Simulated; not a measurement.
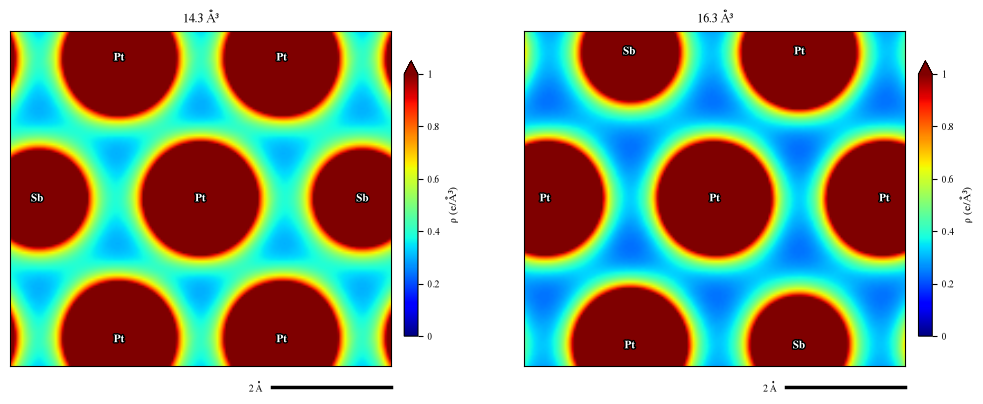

SbPt$_{7}$. The valence charge density (pseudo) of cells scaled evenly to different volumes (given per atom above each panel), on the (100) plane of each (indices in the axes of the cell below), at one length scale and on one colour scale.

A structure from a database of computed crystals, not necessarily the ambient phase; computed without spin polarisation.

Level of theory: DFT PBE, scalar-relativistic, plane waves, PAW.

The density is the valence pseudo-density of a PAW calculation; it isn't the true density close to the nuclei.

The largest cell:

```
Sb Pt
1.0
     0.00000    4.02522    4.02522
     4.02522    0.00000    4.02522
     4.02522    4.02522    0.00000
Sb Pt
1 7
Cartesian
  0.0000 0.0000 0.0000
  4.0252 4.0252 4.0252
  2.0126 0.0000 2.0126
  0.0000 2.0126 2.0126
  4.0252 2.0126 2.0126
  2.0126 4.0252 2.0126
  2.0126 2.0126 0.0000
  2.0126 2.0126 4.0252
```

| volume (Å³/atom) | Sb–Pt contact in the plane (Å) | ρ at its midpoint (e/Å³) | pressure (GPa) | 
| --- | --- | --- | --- |
| 14.35 | 2.728 | 0.399 | 39.2 | 
| 15.94 | 2.825 | ? | ? | 
| 16.30 | 2.846 | 0.326 | 0.0 | 

Question: Estimate the missing row, and compare with the calculation.

Answer: Over the known rows ln ρ falls by 1.71 per Å of Sb–Pt distance (the line through the two), which gives 0.338 e/Å³ at 2.825 Å; the calculation gives 0.338 e/Å³. For the pressure, a straight line in volume between the neighbouring rows gives 7.2 GPa; the calculation gives 5.2, lower because pressure rises ever faster on compression.

Wall times with 8 atoms in the input: PBE single point (2 runs), 11 to 14 s each; PBE cell relaxation, 62 s. They ran on 2 threads of Intel Xeon Platinum 8259CL (Skylake/Cascade Lake). Launch command: `dft run input.yaml --threads 2 --pin off --max-ram 5120MiB --backend cpu --events-out ev --progress --plain --runs-dir out`. This isn't a like-for-like benchmark. The hosts were shared with other jobs. The program was a development build.
